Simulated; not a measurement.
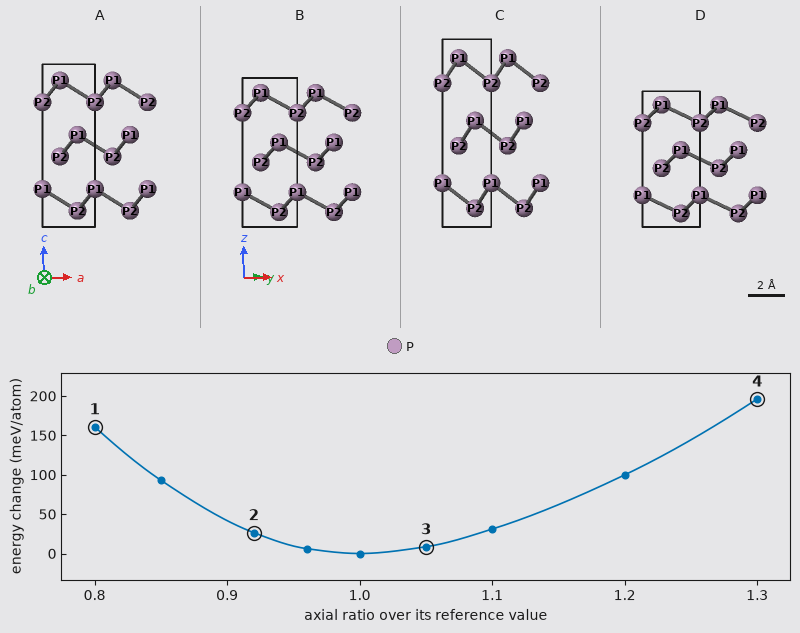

A scan of crystalline P (R-3m): the ratio of the cell's length along z to its lengths across, counted as 1 for the reference, is changed at fixed volume (a c/a path), with the atoms kept at their fractional coordinates. x, y and z are the Cartesian axes of the input. The frames are shuffled; the numbered points of the plot belong to them. Style: ball-and-stick. Shown: the conventional cell (3 times the calculation's cell), repeated 2 × 1 × 1 with one cell outlined, along the b axis. Lengths and directions refer to the drawn axes.

Method: DFT PBE+D3(BJ), scalar-relativistic, plane waves, PAW. Set-up: plane-wave cutoff 420 eV; k-point mesh 24 × 24 × 24; occupations gaussian; smearing width 0.15 eV; no spin polarisation. Energies (free energies at the smearing named) are counted from the relaxed crystal.

> Which frame belongs to which numbered point?

Point 1 is frame D (the relative ratio 0.80, 160.9 meV/atom); 2 is frame B (the relative ratio 0.92, 26.6 meV/atom); 3 is frame A (the relative ratio 1.05, 8.6 meV/atom); 4 is frame C (the relative ratio 1.30, 196.2 meV/atom). Of the computed points the lowest is at the relative ratio 1.00, 0.0 meV/atom. At the ends of the scan the energy is 160.9 meV/atom (0.80) and 196.2 meV/atom (1.30). The distortion keeps the space group R-3m. At the relative ratio 1.30 the cell of the drawing goes a 3.428 → 3.141 Å, b 3.428 → 3.141 Å, c 8.757 → 10.430 Å.

Timing: 9 of the runs behind this (PBE+D3(BJ) single point; inputs of 2 atoms) took 19 to 30 s of wall time each (median 22 s), on one thread of Arm Neoverse V1. Launch command: `dft run input.yaml --threads 1 --pin off --max-ram 2560MiB --backend cpu --events-out ev --progress --plain --runs-dir out`. The hosts were shared with other jobs. The program was a development build.
